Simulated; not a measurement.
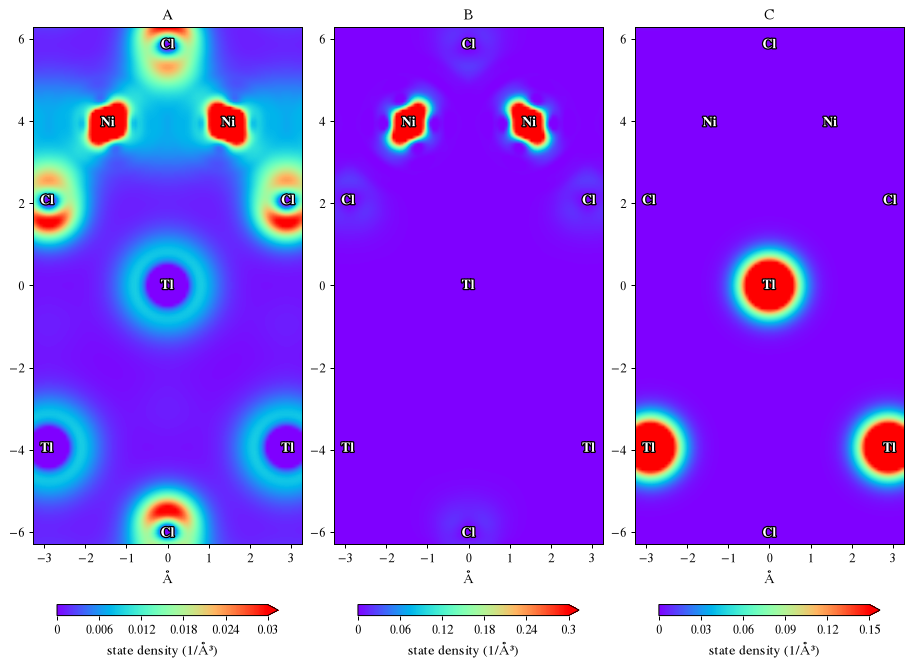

TlNiCl3: densities of the states in three energy windows, on the (110) plane of the conventional cell.

Space group P6_3/mmc; spin-polarised. Net moment 4.0 μB in the 10-atom cell of the calculation; other magnetic orders weren't tried. Spin-orbit coupling, left out here, splits and shifts the levels of such heavy elements, by tenths of an eV up to several eV. The cell comes from a database of computed structures, not from a measurement.

These are results of DFT PBE, scalar-relativistic, plane waves, PAW, not measurements.

In a PAW calculation such maps are meaningful between the atoms, not at the nuclei.

**The windows, about the valence-band maximum, are −10.18 to −10.05 eV, −5.9 to −3.9 eV and +0.8 to +1.7 eV. Which panel shows which?**

Panel A: −5.9 to −3.9 eV, the lower third of the upper valence band, mainly Cl 3p (60 %), Tl 6s (20 %) and Ni 3d (15 %).
Panel B: +0.8 to +1.7 eV, a separate group of bands, mainly Ni 3d (70 %) and Cl 3p (25 %).
Panel C: −10.18 to −10.05 eV, a separate group of bands, mainly Tl 5d (over 95 %).
The characters are Löwdin shares on a minimal set of atomic orbitals.

Cost of the run: 41 s on 2 threads of Arm Neoverse N1 (shared host), peak memory 0.8 GiB.
